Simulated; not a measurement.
**K$_{3}$AsSe$_{4}$: density, localisation and related maps**

```
CELL_PARAMETERS angstrom
9.48982 0.00000 0.00000
0.00000 10.98814 0.00000
0.00000 0.00000 9.90913
ATOMIC_POSITIONS crystal
K 0.64024 0.25000 0.41911
K 0.14024 0.25000 0.08089
K 0.35976 0.75000 0.58089
K 0.85976 0.75000 0.91911
K 0.56819 0.95477 0.19475
K 0.06819 0.54523 0.30525
K 0.43181 0.45477 0.80525
K 0.93181 0.04523 0.69475
K 0.43181 0.04523 0.80525
K 0.93181 0.45477 0.69475
K 0.56819 0.54523 0.19475
K 0.06819 0.95477 0.30525
As 0.72237 0.25000 0.97616
As 0.22237 0.25000 0.52384
As 0.27763 0.75000 0.02384
As 0.77763 0.75000 0.47616
Se 0.84981 0.42460 0.02880
Se 0.34981 0.07540 0.47120
Se 0.15019 0.92460 0.97120
Se 0.65019 0.57540 0.52880
Se 0.15019 0.57540 0.97120
Se 0.65019 0.92460 0.52880
Se 0.84981 0.07540 0.02880
Se 0.34981 0.42460 0.47120
Se 0.67582 0.25000 0.74634
Se 0.17582 0.25000 0.75366
Se 0.32418 0.75000 0.25366
Se 0.82418 0.75000 0.24634
Se 0.50854 0.25000 0.09433
Se 0.00854 0.25000 0.40567
Se 0.49146 0.75000 0.90567
Se 0.99146 0.75000 0.59433
```

Space group Pnma; a structure from a database of computed crystals, not necessarily the ambient phase.

These are results of an electronic-structure code, DFT, r2SCAN, plane-wave PAW, default files, scalar-relativistic, not measurements.

In a PAW calculation such maps are meaningful between the atoms, not at the nuclei.

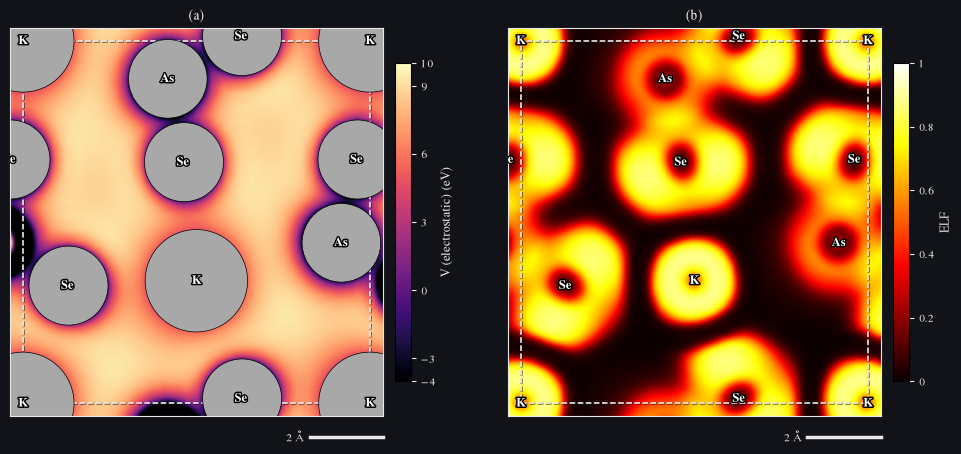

Figure 1. (a) electrostatic potential (local pseudopotential plus Hartree) felt by an electron; (b) ELF on the (010) plane of the conventional cell. Grey discs cover the atomic cores in the potential map.

Question: What do the fields say about this system?

Answer: The section cuts through K, As and Se sites.
As–Se (2.32 Å): the ELF peaks at about 0.75 between the atoms.
K–Se (3.26 Å): the ELF is about 0.05 at the midpoint: a closed-shell, largely ionic contact.
K–Se (3.45 Å): the ELF is about 0.20 at the midpoint and 0.05 at its lowest between the atoms: an ionic contact with no shared pair.
K–Se (3.50 Å): the ELF is about 0.10 at the midpoint (an ionic contact with no shared pair).
The features right at K lie inside the PAW spheres, where the map follows smoothed inner orbitals and isn't to be read closely.
Outside the cores the potential energy rises away from the atoms and is highest about 2.5 Å from the nearest atoms; its zero is arbitrary.

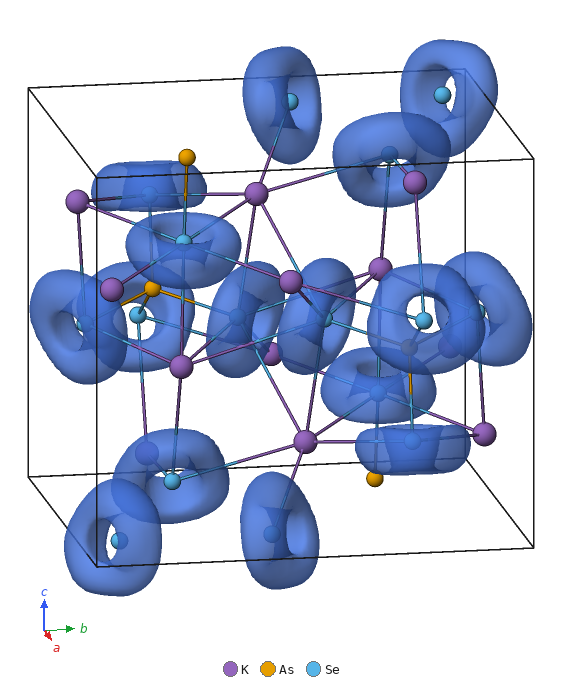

Figure 2. Isosurface of the ELF at 0.8 (blue), seen slightly off an axis. Only the valence region is drawn (cores and ρ < 0.01 e/Å³ removed). Sticks mark near contacts.

Question: Where are the electrons localised?

Answer: The ELF exceeds this value in 16 regions wrapped around Se (the valence shell of each), counted in one cell of 32 atoms. Regions shared between cells count once.

Question: Does the calculation make it a metal, or give it a gap?

Answer: It is gapped, with a Kohn–Sham gap of 1.6 eV on the k-point mesh (the band edges may lie off the mesh, which would make the gap smaller).

Cost: the run behind this (32 atoms in its input) took 18 min on one thread of Arm Neoverse V2. Command: `dft run input.yaml --threads 1 --pin off --max-ram 3072MiB --backend cpu --events-out ev --progress --plain --runs-dir out`. The host was shared with other jobs. The program was a development build.
